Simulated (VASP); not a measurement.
AlAs (space group P6_3/mmc, No. 194). Coordinates: a cell listed in the Materials Project, as set up for an electronic-structure calculation.

Space group P6_3/mmc (No. 194). a = 3.785 Å, b = 3.785 Å, c = 5.996 Å, α = 90.00°, β = 90.00°, γ = 120.00°
```
atom  site  symmetry       x       y       z
  As    2c      -6m2  0.3333  0.6667  0.2500
  Al    2a      -3m.  0.0000  0.0000  0.0000
```

Bonds are taken as Al–As below 3 Å; no other contact counts. Simplification: prune 0- and 1-connected atoms, fold 2-connected ones into links.

Derive the underlying net.

The result is a binodal (6,6)-connected, three-periodic net: As is a 6-connected node; Al is a 6-connected node, in the ratio 1:1. It is the nia net, known from NiAs. It is a single net, without interpenetration.

```
node  links  point symbol  coordination sequence
  As      6         4⁹·6⁶             6 18 42 74
  Al      6        4¹²·6³             6 20 42 74
```

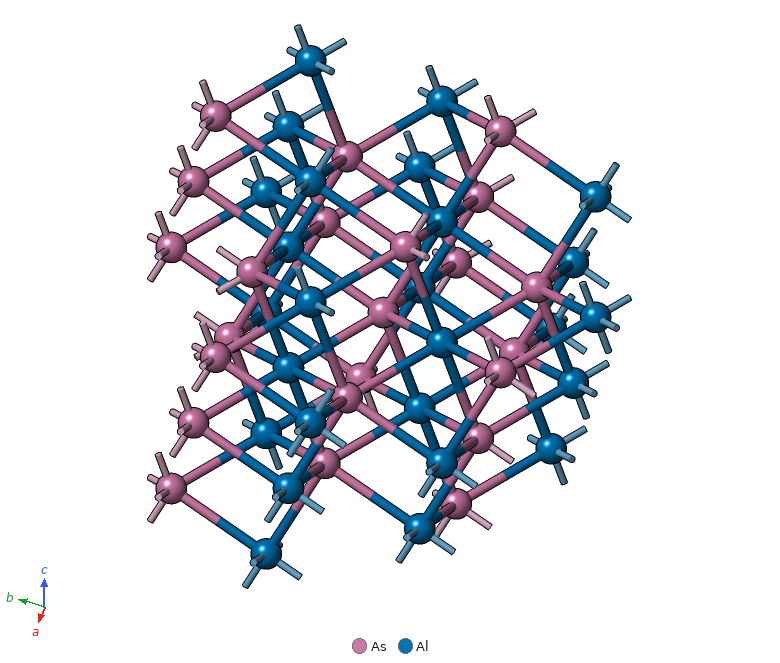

Nodes are coloured by topological kind. Edges to nodes outside the piece are drawn as stubs.

The PBE single point behind this (4 atoms in its input) took 27 s on one MPI rank of Intel Xeon Platinum 8259CL (Skylake/Cascade Lake). The command was `mpirun -np 1 vasp_std > vasp.out`. The host was shared with other jobs.
